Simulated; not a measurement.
## Two runs on MoTe2

System: MoTe2 (P6₃/mmc, 6 atoms in the cell).
Method of run 1: DFT, r2SCAN, plane waves, PAW, spin-polarised.

The structure derives from an entry of the Crystallography Open Database. Text and figures count atoms from 1; the logs count them from 0 in places.

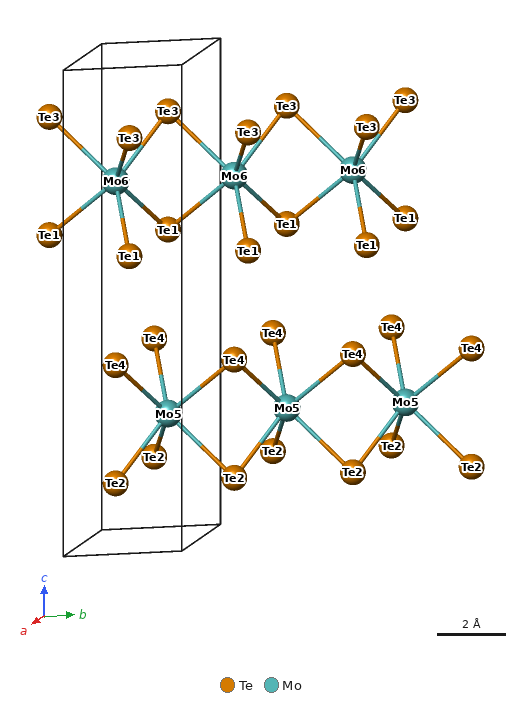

**Figure 1.** The structure as given in the input (ball-and-stick view of the cell of the calculation, repeated 1 × 3 × 1, seen slightly off an axis; bonded neighbours outside the cell are drawn too; atoms are numbered from 1 in the order of the input). An atom can appear more than once, as a periodic image. Near neighbours in the periodic cell (some may lie outside the picture): Te has 3 Mo at 2.73 Å; Mo has 6 Te at 2.73 Å.

**Input, run 1**
```yaml
crystal:
  lattice:
    - [3.563679761386, 0.0, 0.0]
    - [-1.781839880693, 3.086237204312, 0.0]
    - [0.0, 0.0, 14.7197071926]
  atoms:
    - { symbol: Te, position: [0.3333333333333, 0.6666666666667, 0.6284395073] }
    - { symbol: Te, position: [0.6666666666667, 0.3333333333333, 0.1284395073] }
    - { symbol: Te, position: [0.3333333333333, 0.6666666666667, 0.8715604927] }
    - { symbol: Te, position: [0.6666666666667, 0.3333333333333, 0.3715604927] }
    - { symbol: Mo, position: [0.3333333333333, 0.6666666666667, 0.25], spin: 2.0 }
    - { symbol: Mo, position: [0.6666666666667, 0.3333333333333, 0.75], spin: 2.0 }
basis:
  ecutwfc: 500
  ecutrho_ratio: 4
  xc_grid: 1
kpoints:
  mp_grid: { grid: [8, 8, 2] }
hamiltonian:
  xc: r2scan
scf:
  occupations: { method: gaussian, width: 0.05 }
output:
  forces: true
  stress: true
magnetization:
  spin_polarized: true
```

Launched with:
```bash
dft run input.yaml --threads 4 --pin off --max-ram 7168MiB --backend cpu --events-out ev --progress --plain --runs-dir out
```

Hardware: 4 threads of Arm Neoverse V1, 24 GiB of memory available, shared host.

**Output, shortened to warnings, some set-up lines, iterations and results (run 1)**
```
WARN: the starting moments were not kept: the SCF closed with an absolute magnetisation of 2.5e-5 μB, where they sum to 4 μB in size (2 sites). That is at most 0.1 of that sum. Measured as dr2_m measures the in/out step, that magnetisation stands 3.2e-11 eV from none, at or under the dr2_threshold of 1.0e-7 eV: it is no larger than a step whose dr2_m would equal this threshold. The system may …
Basis set: ecut = 500 eV, 4145 PW (Γ)
Symmetry: 24 space group operations
k-points: 20 of 128
Initial density: superposition of atomic densities (chi_scale 0.1, normalization cell)
[...]
SCF iter   1: F=—  HF=-37915.516092 eV  |F-HF|=—  |Δ(HF+E_count)|=         —  Δρ=3.35e-2 (↑3.35e-2 ↓1.83e-2)  dr2=3.61e0  dr2_τ=9.24e-2  dr2_m=4.49e-1  M=0.732 μB ∫|m|=2.950 …
SCF iter   2: F=—  HF=-37915.377285 eV  |F-HF|=—  |Δ(HF+E_count)|=   1.39e-1  Δρ=2.46e-2 (↑2.46e-2 ↓1.41e-2)  dr2=1.87e0  dr2_τ=1.09e-2  dr2_m=2.68e-1  M=0.428 μB ∫|m|=2.674 …
SCF iter   3: F=—  HF=-37915.765236 eV  |F-HF|=—  |Δ(HF+E_count)|=   3.88e-1  Δρ=9.21e-3 (↑9.21e-3 ↓8.19e-3)  dr2=3.74e-1  dr2_τ=2.51e-3  dr2_m=6.75e-2  M=0.010 μB ∫|m|=1.969 …
SCF iter   4: F=—  HF=-37915.997824 eV  |F-HF|=—  |Δ(HF+E_count)|=   2.33e-1  Δρ=6.18e-3 (↑5.85e-3 ↓6.18e-3)  dr2=1.71e-1  dr2_τ=6.58e-4  dr2_m=3.55e-2  M=0.000 μB ∫|m|=1.618 …
SCF iter   5: F=—  HF=-37916.263154 eV  |F-HF|=—  |Δ(HF+E_count)|=         —  Δρ=4.87e-3 (↑4.87e-3 ↓4.39e-3)  dr2=8.18e-3  dr2_τ=1.31e-3  dr2_m=3.07e-2  M=0.000 μB ∫|m|=0.634 …
[... 9 lines ...]
SCF iter  15: F=—  HF=-37916.304462 eV  |F-HF|=—  |Δ(HF+E_count)|=   5.56e-8  Δρ=2.38e-6 (↑2.32e-6 ↓2.38e-6)  dr2=7.59e-9  dr2_τ=2.23e-10  dr2_m=5.80e-9  M=0.000 μB …
SCF iter  16: F=—  HF=-37916.304462 eV  |F-HF|=—  |Δ(HF+E_count)|=   1.71e-8  Δρ=1.30e-6 (↑1.27e-6 ↓1.30e-6)  dr2=1.62e-9  dr2_τ=2.97e-11  dr2_m=2.04e-9  M=0.000 μB …
SCF iter  17: F=—  HF=-37916.304462 eV  |F-HF|=—  |Δ(HF+E_count)|=   3.80e-9  Δρ=5.71e-7 (↑5.66e-7 ↓5.71e-7)  dr2=3.69e-10  dr2_τ=1.19e-11  dr2_m=3.84e-10  M=0.000 μB …
SCF iter  18: F=-37916.304462 eV  HF=-37916.304462 eV  |F-HF|=1.53e-10  |Δ(HF+E_count)|=  8.44e-10  Δρ=1.91e-7 (↑1.86e-7 ↓1.91e-7)  dr2=1.01e-10  dr2_τ=1.46e-12  …
SCF 1 converged in 18 iterations: F = -37916.304462 eV  dr2 = 1.01e-10
WARN: the starting moments were not kept: the SCF closed with an absolute magnetisation of 2.5e-5 μB, where they sum to 4 μB in size (2 sites). That is at most 0.1 of that sum. Measured as dr2_m measures the in/out step, that magnetisation stands 3.2e-11 eV from none, at or under the dr2_threshold …
this state was not tested for a lower state beside it, because the mixer in use, unlike msr1, does not test its closes by its own steps (another_mixer; see scf.mixing.algorithm and scf.lower_state_search)
SCF converged after 18 iterations
Magnetization: 0.0000 μB (46.0000 up, 46.0000 down)
Absolute magnetization: 0.0000 μB (∫|ρ↑−ρ↓|, with the PAW one-centre terms)
Spin contamination: 0.0000 ħ² per cell (⟨S²⟩ above its minimum at these occupations)
Per-site moments (μB) at R_I (Å): [(6.803632350737424e-7, 1.1247711245014584), (6.803632349995482e-7, 1.1247711245014578), (6.80363235010245e-7, 1.1247711245014578), (6.803632348979093e-7, 1.1247711245014578), (-3.3082077620573737e-6, 1.1247711245014578), (-3.308207762074396e-6, 1.1247711245014578)]
Free energy (F): -37916.304462 eV
Harris-Foulkes:  -37916.304462 eV  (|F-HF|=1.53e-10)
Internal energy: -37916.304462 eV  (E = F + TS)
E sigma→0 (E₀):  -37916.304462 eV
Fermi energy:    11.527342 eV
[...]
```

The input of run 2 differs as follows (lines with − go, lines with + come):
```diff
-  xc_grid: 1
+  convergence: { dr2_threshold: 1.0e-16 }
+  max_iter: 80
```

Predict how the results change.

The free energy of run 2 is 0.03 meV per atom lower, which comes mainly from the change of cutoff or grids; a solver setting shouldn't move a converged energy. The SCF takes 29 iterations against 18. On the same kind of shared host run 2 took about 1.6 times as long.

**Output, shortened to warnings, some set-up lines, iterations and results (run 2)**
```
WARN: the starting moments were not kept: the SCF closed with an absolute magnetisation of 6.9e-9 μB, where they sum to 4 μB in size (2 sites). That is at most 0.1 of that sum. Measured as dr2_m measures the in/out step, that magnetisation stands 2.6e-18 eV from none, at or under the dr2_threshold of 1.0e-16 eV: it is no larger than a step whose dr2_m would equal this threshold. The system may …
Basis set: ecut = 500 eV, 4145 PW (Γ), exchange–correlation on 108×108×432 points (64 copies of the dense FFT grid, shifted against one another)
Symmetry: 24 space group operations
k-points: 20 of 128
Initial density: superposition of atomic densities (chi_scale 0.1, normalization cell)
[...]
SCF iter   1: F=—  HF=-37915.513695 eV  |F-HF|=—  |Δ(HF+E_count)|=         —  Δρ=3.35e-2 (↑3.35e-2 ↓1.83e-2)  dr2=3.61e0  dr2_τ=9.24e-2  dr2_m=4.49e-1  M=0.732 μB ∫|m|=2.949 …
SCF iter   2: F=—  HF=-37915.377115 eV  |F-HF|=—  |Δ(HF+E_count)|=   1.37e-1  Δρ=2.46e-2 (↑2.46e-2 ↓1.41e-2)  dr2=1.87e0  dr2_τ=1.09e-2  dr2_m=2.68e-1  M=0.428 μB ∫|m|=2.673 …
SCF iter   3: F=—  HF=-37915.765963 eV  |F-HF|=—  |Δ(HF+E_count)|=   3.89e-1  Δρ=9.21e-3 (↑9.21e-3 ↓8.19e-3)  dr2=3.74e-1  dr2_τ=2.51e-3  dr2_m=6.74e-2  M=0.010 μB ∫|m|=1.969 …
SCF iter   4: F=—  HF=-37915.998505 eV  |F-HF|=—  |Δ(HF+E_count)|=   2.33e-1  Δρ=6.17e-3 (↑5.85e-3 ↓6.17e-3)  dr2=1.70e-1  dr2_τ=6.58e-4  dr2_m=3.54e-2  M=0.000 μB ∫|m|=1.618 …
SCF iter   5: F=—  HF=-37916.263390 eV  |F-HF|=—  |Δ(HF+E_count)|=         —  Δρ=4.87e-3 (↑4.87e-3 ↓4.40e-3)  dr2=8.17e-3  dr2_τ=1.32e-3  dr2_m=3.07e-2  M=0.000 μB ∫|m|=0.634 …
[... 20 lines ...]
SCF iter  26: F=—  HF=-37916.304662 eV  |F-HF|=—  |Δ(HF+E_count)|=  2.91e-11  Δρ=5.11e-10 (↑5.11e-10 ↓4.16e-10)  dr2=6.84e-16  dr2_τ=7.78e-18  dr2_m=2.18e-16  M=0.000 μB …
SCF iter  27: F=—  HF=-37916.304662 eV  |F-HF|=—  |Δ(HF+E_count)|=    0.00e0  Δρ=2.49e-10 (↑2.49e-10 ↓2.49e-10)  dr2=9.11e-17  dr2_τ=1.95e-18  dr2_m=6.66e-17  M=0.000 μB …
SCF iter  28: F=—  HF=-37916.304662 eV  |F-HF|=—  |Δ(HF+E_count)|=  2.18e-11  Δρ=1.27e-10 (↑1.27e-10 ↓9.13e-11)  dr2=6.22e-17  dr2_τ=9.92e-19  dr2_m=9.77e-18  M=0.000 μB …
SCF iter  29: F=-37916.304662 eV  HF=-37916.304662 eV  |F-HF|=4.37e-11  |Δ(HF+E_count)|=  4.37e-11  Δρ=7.39e-11 (↑7.39e-11 ↓6.83e-11)  dr2=2.52e-17  dr2_τ=4.12e-19  …
SCF 1 converged in 29 iterations: F = -37916.304662 eV  dr2 = 2.52e-17
WARN: the starting moments were not kept: the SCF closed with an absolute magnetisation of 6.9e-9 μB, where they sum to 4 μB in size (2 sites). That is at most 0.1 of that sum. Measured as dr2_m measures the in/out step, that magnetisation stands 2.6e-18 eV from none, at or under the dr2_threshold …
this state was not tested for a lower state beside it, because the mixer in use, unlike msr1, does not test its closes by its own steps (another_mixer; see scf.mixing.algorithm and scf.lower_state_search)
SCF converged after 29 iterations
Magnetization: 0.0000 μB (46.0000 up, 46.0000 down)
Absolute magnetization: 0.0000 μB (∫|ρ↑−ρ↓|, with the PAW one-centre terms)
Spin contamination: 0.0000 ħ² per cell (⟨S²⟩ above its minimum at these occupations)
Per-site moments (μB) at R_I (Å): [(-1.9287130684469096e-10, 1.1247711245014584), (-1.9287136423617324e-10, 1.1247711245014578), (-1.9287127478499631e-10, 1.1247711245014578), (-1.9287140595738758e-10, 1.1247711245014578), (3.6914223671661857e-10, 1.1247711245014578), (3.691421334817183e-10, …
Free energy (F): -37916.304662 eV
Harris-Foulkes:  -37916.304662 eV  (|F-HF|=4.37e-11)
Internal energy: -37916.304662 eV  (E = F + TS)
E sigma→0 (E₀):  -37916.304662 eV
Fermi energy:    11.527294 eV
[...]
```

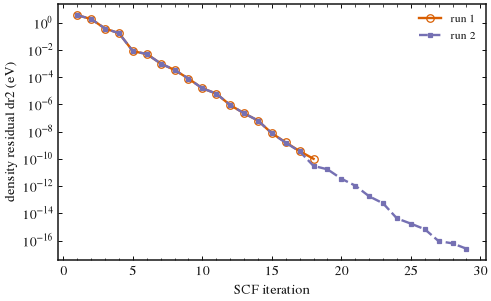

**Figure 2.** Convergence of the two runs: density residual dr2 against the SCF iteration. Run 1 takes 18 iterations in all, and run 2 takes 29.

**The two runs side by side**

| quantity | run 1 | run 2 |
| --- | --- | --- |
| outcome | converged | converged |
| free energy per atom (eV) | −6319.3841 | −6319.3841 |
| net moment of the cell (μB) | 0.00 | 0.00 |
| absolute moment of the cell (μB) | 0.00 | 0.00 |
| pressure (GPa) | 0.01 | 0.02 |
| largest force (eV/Å) | 0.003 | 0.002 |
| SCF iterations | 18 | 29 |
| irreducible k-points | 20 | 20 |
| plane waves at Γ | 4145 | 4145 |
| wall time (shared host) | 19 s | 30 s |

For both runs: Warnings: starting moments were lost or changed; no lower state was ruled out. For run 2: This input holds a deliberate fault: an extremely tight threshold (`scf.convergence.dr2_threshold`). The threshold was met all the same, at the cost of more iterations.
